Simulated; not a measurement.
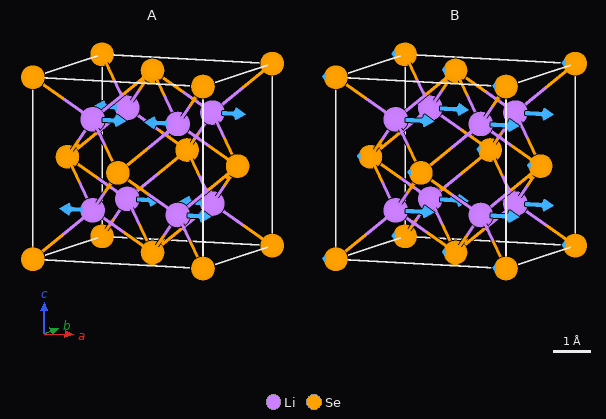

Modes of solid Li2Se relaxed at 40 GPa, space group Fm-3m (No. 225), at the zone centre (one member of each degenerate set). The blue arrows give the relative displacements of the atoms. A ball-and-stick model of the conventional cell (4 times the calculation's cell), seen slightly off an axis. Lengths and directions refer to the drawn axes.

Method: DFT LDA, scalar-relativistic, plane waves, PAW.

Frequencies are those without the non-analytic (LO–TO) term.

**Give the symmetry species and the selection rules of each.**

A is T₂g, Raman-active by symmetry (623 cm⁻¹). B is T₁u, infrared-active by symmetry (571 cm⁻¹). The crystal has a centre of inversion, so no mode is both.

Run time: the LDA phonon run behind this took 2 min of wall time on one thread of Arm Neoverse N1. The host was shared with other jobs. The program was a development build.
